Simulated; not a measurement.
**Run report: TaN, geometry relaxation (part 2 of 2)**

TaN (P-6m2, 2 atoms in the cell); DFT PBEsol, scalar-relativistic, plane waves, PAW, no spin polarisation; cutoff 420 eV, 18×18×14 k-mesh, Gaussian smearing of 0.1 eV. The structure derives from an entry of the Crystallography Open Database.

Geometry of the input (Å; fractional positions):
```
2.9380  0.0000  0.0000
-1.4690  2.5444  0.0000
0.0000  0.0000  2.8830
Ta 0.3333  0.6667  0.5000
N  0.0000  0.0000  0.0000
```

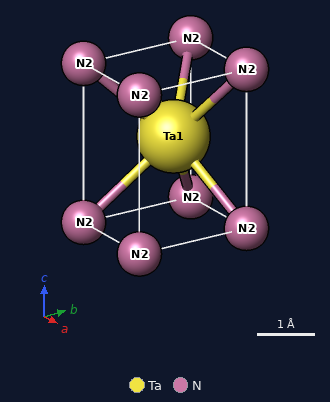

*The geometry at step 3 of the log (ball-and-stick view of the cell of the calculation, seen slightly off an axis; atoms are numbered from 1 in the order of the input).*

What the program printed, continued
```
Crystal: 2 atoms, lattice volume = 21.256 Å³
iter 1 solved again at ethr=6.29e-10 eV; its pass at ethr=3.10e-3 eV (dr2=1.13e-7 eV) is discarded
SCF iter   1: F=—  HF=-10187.644122 eV  |F-HF|=—  |Δ(HF+E_count)|=         —  Δρ=2.36e-5  dr2=9.93e-8  ethr=6.29e-10  ⟨swp⟩=2.0  Hψ=23527  notcnv=0
preconditioner: auto → none  [metal: Δε(μ)=0.072 eV  Ē_g=11.183 eV  σ=0.100 eV  W_gap=0.39  n_scr=8 (ndim 8)  ℏωp=25.5 eV  f_vac=0.000  D(μ)=0.05/eV (n_scr^D=0)]
iter 2 did not close the SCF: its close was put off for the readings that it lacked (scf_convergence_deferred on its scf_iter line)
SCF iter   2: F=-10187.644138 eV  HF=-10187.644138 eV  |F-HF|=3.64e-9  |Δ(HF+E_count)|=   1.57e-5  Δρ=6.79e-6  dr2=8.22e-9  ethr=5.52e-10  ⟨swp⟩=2.0  Hψ=5088  notcnv=0
iter 3 did not close the SCF: its close was put off for the readings that it lacked (scf_convergence_deferred on its scf_iter line)
SCF iter   3: F=-10187.644138 eV  HF=-10187.644138 eV  |F-HF|=1.07e-10  |Δ(HF+E_count)|=  5.26e-10  Δρ=1.32e-6  dr2=1.67e-10  ethr=4.57e-11  ⟨swp⟩=2.0  Hψ=5078  notcnv=0
iter 4 did not close the SCF: its close was put off for the readings that it lacked (scf_convergence_deferred on its scf_iter line)
SCF iter   4: F=-10187.644138 eV  HF=-10187.644138 eV  |F-HF|=9.09e-12  |Δ(HF+E_count)|=  1.27e-10  Δρ=2.26e-7  dr2=9.70e-12  ethr=1.00e-12  ⟨swp⟩=2.7  Hψ=6133  notcnv=0
iter 5 did not close the SCF: its close was put off for the readings that it lacked (scf_convergence_deferred on its scf_iter line)
SCF iter   5: F=-10187.644138 eV  HF=-10187.644138 eV  |F-HF|=1.82e-12  |Δ(HF+E_count)|=  7.28e-12  Δρ=3.95e-8  dr2=3.89e-13  ethr=1.00e-12  ⟨swp⟩=1.0  Hψ=3848  notcnv=0
SCF iter   6: F=-10187.644138 eV  HF=-10187.644138 eV  |F-HF|=1.82e-12  |Δ(HF+E_count)|=    0.00e0  Δρ=7.35e-9  dr2=1.01e-14  ethr=1.00e-12  ⟨swp⟩=1.0  Hψ=8880  notcnv=0
SCF 6 converged in 6 iterations: F = -10187.644138 eV  dr2 = 1.01e-14
relax step   6: F+E_penalty+E_count = -10187.64413815 eV  Δ(F+E_penalty+E_count) = -1.213e-5 eV  max|allowed force component| = 1.850e-17 eV/Å  Δτ_max = 0.0000 Å  P = -0.000 GPa  Ω = 21.256 Å³  energy of the carried Pulay correction = +1.135e-5 eV  (6 SCF iters, dr2 threshold 1.11e-8 eV, accepted)
iter 1 solved again at ethr=1.06e-7 eV; its pass at ethr=3.10e-3 eV (dr2=1.91e-5 eV) is discarded
SCF iter   1: F=—  HF=-10187.644105 eV  |F-HF|=—  |Δ(HF+E_count)|=         —  Δρ=1.99e-6  dr2=4.88e-10  ethr=1.06e-7  ⟨swp⟩=3.1  Hψ=30365  notcnv=0
eigensolver tolerance schedule: the retry pair's looser diagonalisation over-reported the residual by 39204.86 of it (diagonalisation noise at an unbounded share of the residual, at the tolerance the schedule requests for it); recorded, not acted on — ethr = c·dr2/N_el stays at c = 1.0e-1
SCF iter   2: F=—  HF=-10187.644121 eV  |F-HF|=—  |Δ(HF+E_count)|=   1.60e-5  Δρ=1.06e-6  dr2=1.32e-10  ethr=2.71e-12  ⟨swp⟩=3.5  Hψ=9053  notcnv=0
SCF iter   3: F=—  HF=-10187.644121 eV  |F-HF|=—  |Δ(HF+E_count)|=  1.82e-12  Δρ=6.70e-7  dr2=4.00e-11  ethr=1.00e-12  ⟨swp⟩=1.0  Hψ=3848  notcnv=0
iter 4 did not close the SCF: its close was put off for the readings that it lacked (scf_convergence_deferred on its scf_iter line)
SCF iter   4: F=-10187.644121 eV  HF=-10187.644121 eV  |F-HF|=0.00e0  |Δ(HF+E_count)|=    0.00e0  Δρ=9.81e-8  dr2=2.10e-12  ethr=1.00e-12  ⟨swp⟩=1.1  Hψ=3863  notcnv=0
iter 5 did not close the SCF: its close was put off for the readings that it lacked (scf_convergence_deferred on its scf_iter line)
SCF iter   5: F=-10187.644121 eV  HF=-10187.644121 eV  |F-HF|=7.28e-12  |Δ(HF+E_count)|=  9.09e-12  Δρ=4.18e-8  dr2=3.07e-13  ethr=1.00e-12  ⟨swp⟩=1.0  Hψ=3848  notcnv=0
iter 6 did not close the SCF: its close was put off for the readings that it lacked (scf_convergence_deferred on its scf_iter line)
SCF iter   6: F=-10187.644121 eV  HF=-10187.644121 eV  |F-HF|=0.00e0  |Δ(HF+E_count)|=  9.09e-12  Δρ=2.81e-8  dr2=1.66e-13  ethr=1.00e-12  ⟨swp⟩=1.0  Hψ=3848  notcnv=0
iter 7 did not close the SCF: its close was put off for the readings that it lacked (scf_convergence_deferred on its scf_iter line)
SCF iter   7: F=-10187.644121 eV  HF=-10187.644121 eV  |F-HF|=3.64e-12  |Δ(HF+E_count)|=  1.82e-12  Δρ=4.59e-9  dr2=5.48e-15  ethr=1.00e-12  ⟨swp⟩=1.0  Hψ=3848  notcnv=0
SCF iter   8: F=-10187.644121 eV  HF=-10187.644121 eV  |F-HF|=3.64e-12  |Δ(HF+E_count)|=  5.46e-12  Δρ=7.53e-10  dr2=1.05e-16  ethr=1.00e-12  ⟨swp⟩=2.5  Hψ=11355  notcnv=0
SCF 7 converged in 8 iterations: F = -10187.644121 eV  dr2 = 1.05e-16
relax step   7: F+E_penalty+E_count = -10187.64412149 eV  Δ(F+E_penalty+E_count) = +1.666e-5 eV  max|allowed force component| = 1.850e-17 eV/Å  Δτ_max = 0.0000 Å  P = -0.001 GPa  Ω = 21.256 Å³  stress off target by 9.36e-4 GPa  SCF on the basis re-selected at this cell (its energy is not comparable with the rows above)  (8 SCF iters)
```

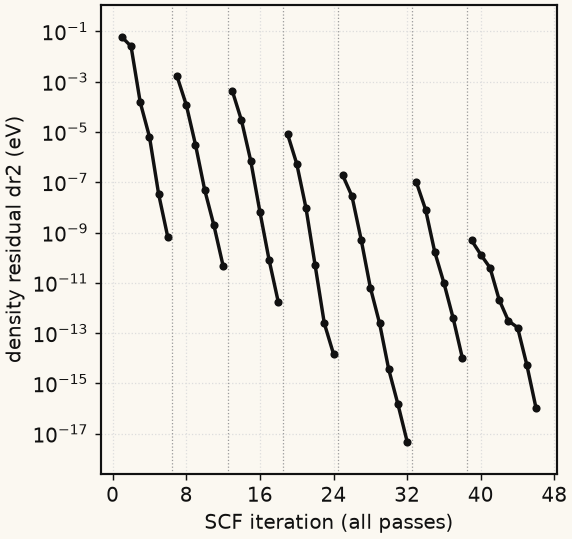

*Convergence of the self-consistent field: density residual dr2 against the SCF iteration. The dotted lines part the SCF passes of the relaxation: geometry steps, rejected trials and re-solves on a re-selected basis.*

The 7 passes take 6 to 8 iterations each, 46 in all.

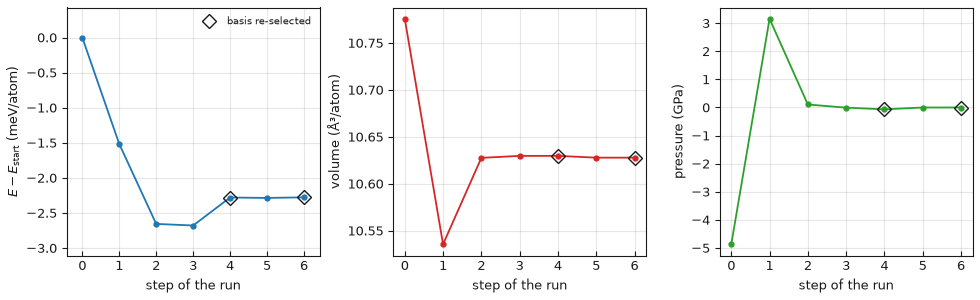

*Progress of the relaxation, step by step (the first geometry is step 0 here and step 1 in the log).*

Over 4 geometry steps the energy falls by 2.3 meV per atom. All forces vanish by symmetry, so only the cell relaxes. The pressure goes from −4.87 to 0.00 GPa. The atoms keep their places relative to the cell (all moves are under 0.005 Å). Cell: a = b 2.938 → 2.924 Å (−0.5 %), c 2.883 → 2.871 Å (−0.4 %). Volume −1.4 %. Among the contacts that change: Ta1–Ta1 2.938 → 2.924 Å, Ta1–N2 2.226 → 2.216 Å. The space group stays P-6m2 (No. 187). The energy change given includes the shifts at the re-selections in mid-walk, which come without any move. A last SCF at the same geometry on a re-selected plane-wave basis shifts the energy by +0.0 meV per atom. (Atoms are counted from 1 in the order of the input.)

```
basis re-selected at this cell: Δ(F+E_penalty+E_count) = +1.666e-5 eV, ΔP = -0.000 GPa vs the last step (what re-selecting the basis moved, of the pressure what is left beyond the Pulay correction that the steps carried, after the strain that the cell walked since its last selection, with what the two solves' SCF thresholds leave and, on support functions, any second-order correction that the steps lacked; it is no measure of the basis error at this ecutwfc). This SCF's stress stands 9.36e-4 GPa from its target on what of the cell is left free (relax.cell.stress_tol is 5.00e-2 GPa) and its largest allowed force component is 1.85e-17 eV/Å (relax.f_tol is 5.00e-3 eV/Å): within both
SCF converged after 8 iterations
Free energy (F): -10187.644121 eV
Harris-Foulkes:  -10187.644121 eV  (|F-HF|=3.64e-12)
Internal energy: -10187.643871 eV  (E = F + TS)
E sigma→0 (E₀):  -10187.643996 eV
Entropy (-TS):   -0.000251 eV (-0.125 meV/atom)
Fermi energy:    20.362679 eV
--- Per-component energies (eV) ---
  E_band       = -49.165029
  E_kinetic    = 499.967264
  E_local      = -595.477637  (includes V_loc(G=0)·N_el)
  E_nonlocal   = 62.701303
  E_hartree    = 200.442287
  E_xc         = -278.241913
  E_vxc        = -282.106799  (∫ρ·V_xc dr)
  E_paw        = -8395.498051  (= ΣΔE_a)
  E_vpaw       = -135.133912  (= ΣTr[D̂ρ^β])
  E_aug_tail   = 0.000177  (compensation charges beyond the density's cutoff)
  E_ewald      = -1681.779046
  E_core_change = 0.241745  (= ΣΔE_core)
  E_smearing   = -0.000251  (= −TS)
  E_closure    = 0.000000  (closes the sum)
  Σ components = -10187.644121   (vs F -10187.644121, Δ=0.00e0)
--- Forces (eV/Å), atoms counted from 1 ---
  atom   1  Ta     0.00000000     0.00000000     0.00000000
  atom   2  N      0.00000000     0.00000000     0.00000000
  max |Σ_I F_I| component: 2.59e-16 eV/Å
--- Stress (GPa, compression-positive) ---
       -0.000936       0.000000       0.000000
        0.000000      -0.000936       0.000000
        0.000000       0.000000      -0.000808
  P = ⅓ Tr σ = -0.0009 GPa (-0.009 kbar)
--- Band table (eV; the first three rows and the last of 296) ---
  k-point 0: bands = ["-47.9592", "-14.3085", "-14.0377", "-14.0377", "2.5683", "15.7603", "15.7603", "16.1020", "17.4471", "22.6934", "24.0347", "24.0347", "24.4538"]
  k-point 1: bands = ["-47.9566", "-14.3611", "-14.0335", "-14.0335", "2.6781", "15.7022", "15.8035", "15.8035", "17.7805", "22.8803", "23.2915", "23.2915", "25.0054"]
  k-point 2: bands = ["-47.9490", "-14.5057", "-14.0217", "-14.0217", "2.9923", "14.8569", "15.9257", "15.9257", "18.5056", "22.3584", "22.3584", "23.3737", "25.3583"]
  k-point 295: bands = ["-47.8152", "-14.9687", "-14.6907", "-14.6144", "4.6467", "12.0140", "13.7644", "16.4817", "20.0355", "24.9678", "25.5417", "27.2435", "28.0845"]
--- Relaxed structure (5 steps of the walk, 5 accepted, 2 SCFs on fresh bases) ---
  F+E_penalty+E_count = -10187.64412149 eV   max|allowed force component| = 1.850e-17 eV/Å   (the final SCF, on the basis selected at the relaxed cell)
  cell:  # Å, volume = 21.2556 Å³
    - [2.9239890447465187, 0.0, 0.0]
    - [-1.4619945223732593, 2.5322487931378785, 0.0]
    - [0.0, 0.0, 2.870727642651169]
  atoms:
    - { symbol: Ta, position: [0.3333333333333333, 0.6666666666666666, 0.5] }
    - { symbol: N, position: [0.0, -2.7755575615628914e-17, 0.0] }
```

Trajectory as extended XYZ (Å, eV, eV/Å), 7 frames, from step=1 to step=7
```
2
Lattice="2.9380 0.0000 0.0000 -1.4690 2.5444 0.0000 0.0000 0.0000 2.8830" Properties=species:S:1:pos:R:3:forces:R:3 step=1 energy=-10187.63957 pressure_GPa=-4.87
Ta    0.0000    1.6963    1.4415    0.0000   0.0000   0.0000
N     0.0000    0.0000    0.0000    0.0000   0.0000   0.0000
2
Lattice="2.9094 0.0000 0.0000 -1.4547 2.5196 0.0000 0.0000 0.0000 2.8744" Properties=species:S:1:pos:R:3:forces:R:3 step=2 energy=-10187.64260 pressure_GPa=3.16
Ta    0.0000    1.6798    1.4372    0.0000   0.0000   0.0000
N     0.0000    0.0000    0.0000    0.0000   0.0000   0.0000
2
Lattice="2.9253 0.0000 0.0000 -1.4627 2.5334 0.0000 0.0000 0.0000 2.8680" Properties=species:S:1:pos:R:3:forces:R:3 step=3 energy=-10187.64488 pressure_GPa=0.11
Ta    0.0000    1.6889    1.4340    0.0000   0.0000   0.0000
N     0.0000    0.0000    0.0000    0.0000   0.0000   0.0000
2
Lattice="2.9242 0.0000 0.0000 -1.4621 2.5324 0.0000 0.0000 0.0000 2.8709" Properties=species:S:1:pos:R:3:forces:R:3 step=4 energy=-10187.64492 pressure_GPa=-0.01
Ta    0.0000    1.6883    1.4354    0.0000   0.0000   0.0000
N     0.0000    0.0000    0.0000    0.0000   0.0000   0.0000
2
Lattice="2.9242 0.0000 0.0000 -1.4621 2.5324 0.0000 0.0000 0.0000 2.8709" Properties=species:S:1:pos:R:3:forces:R:3 step=5 energy=-10187.64413 pressure_GPa=-0.07
Ta    0.0000    1.6883    1.4354    0.0000   0.0000   0.0000
N     0.0000    0.0000    0.0000    0.0000   0.0000   0.0000
2
Lattice="2.9240 0.0000 0.0000 -1.4620 2.5322 0.0000 0.0000 0.0000 2.8707" Properties=species:S:1:pos:R:3:forces:R:3 step=6 energy=-10187.64414 pressure_GPa=-0.00
Ta    0.0000    1.6882    1.4354    0.0000   0.0000   0.0000
N     0.0000    0.0000    0.0000    0.0000   0.0000   0.0000
2
Lattice="2.9240 0.0000 0.0000 -1.4620 2.5322 0.0000 0.0000 0.0000 2.8707" Properties=species:S:1:pos:R:3:forces:R:3 step=7 energy=-10187.64412 pressure_GPa=-0.00
Ta    0.0000    1.6882    1.4354    0.0000   0.0000   0.0000
N     0.0000    0.0000    0.0000    0.0000   0.0000   0.0000
```

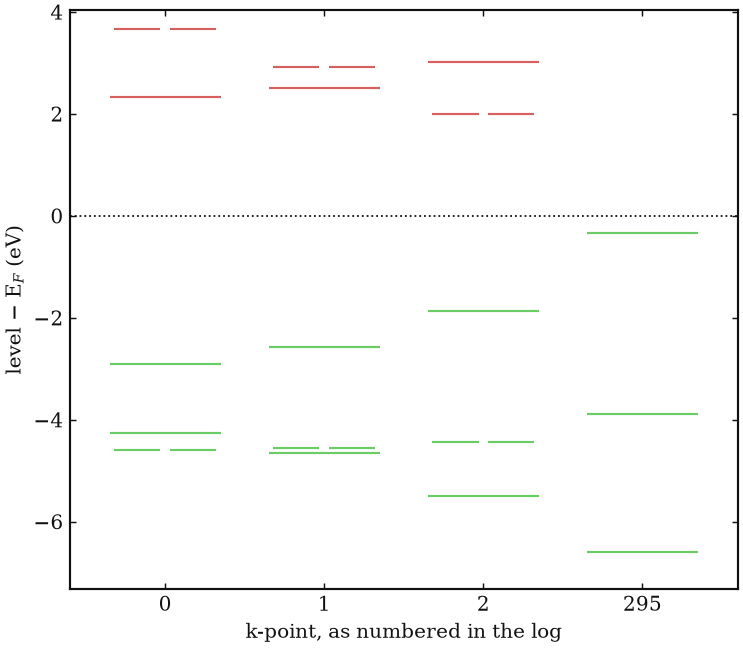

*Kohn–Sham levels near the Fermi level (dotted) at the few k-points that the log prints; levels within 0.02 eV of each other stand side by side.*

The system is metallic on the full mesh.

Timing: a run of the PBEsol cell relaxation behind this (2 atoms in its input) took 2.6 min on one thread of Intel Xeon at 2.5 GHz (Skylake/Cascade Lake), with a peak memory of 0.43 GiB. The command was `dft run input.yaml --threads 1 --pin off --max-ram 3072MiB --backend cpu --events-out ev --progress --plain --runs-dir out`. The host was shared, and the program was a development build.
